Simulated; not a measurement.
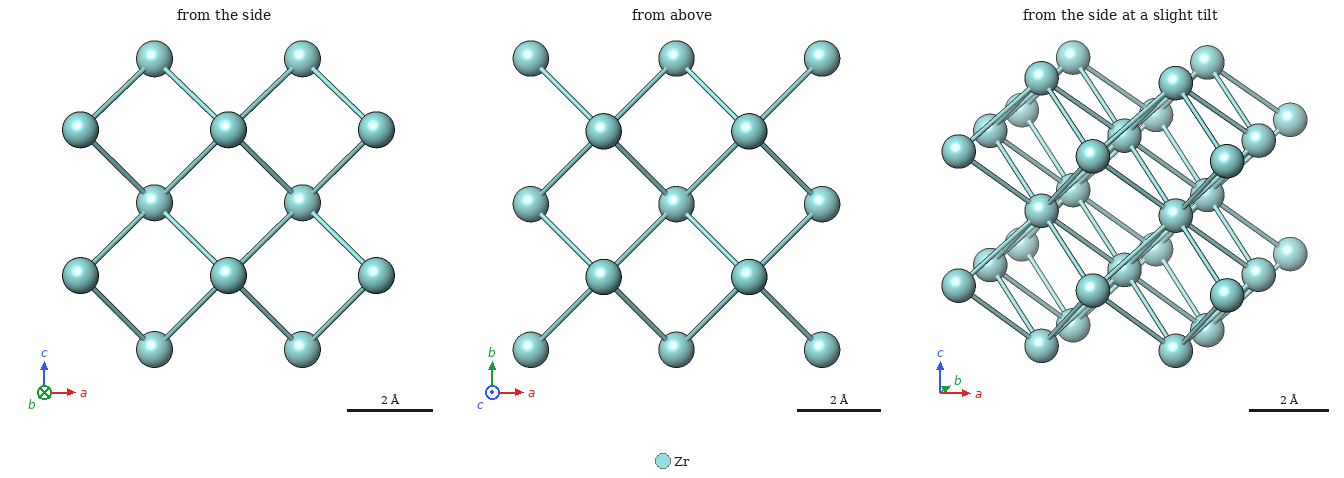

A ball-and-stick picture of a periodic slab, seen from the side, from above and from the side at a slight tilt. The surface normal points up in side views; the vacuum is left out. 2×2 cells are drawn in the plane, with atoms at the edges repeated.

The cell holds 5 Zr. The slab was cut from bulk Zr (Im-3m).

> How far apart are the outermost atoms along the normal?

About 7 Å from the lowest to the highest atom.

> Write the layer sequence, upper face first.

Five planes: Zr / Zr / Zr / Zr / Zr.

> Index the surface.

(1 0 0).

Level of theory and settings: unnamed code, DFT PBEsol, scalar-relativistic, plane waves, PAW, a 420 eV plane-wave basis, the zone sampled with 8×8×1 points, Gaussian smearing of 0.1 eV, no spin polarisation.

> Estimate the work function for the two faces.

3.31 eV on both faces.

It goes back to a structure based on an entry of the Crystallography Open Database, from which, or from its relaxed cell, a slab was cut. The atoms were relaxed in a fixed cell with DFT PBEsol, scalar-relativistic, plane waves, PAW, but for two held in place.

A run of the PBEsol relaxation behind this (5 atoms in its input) took 56 s of wall time on one thread (processor not recorded). The program was a development build.
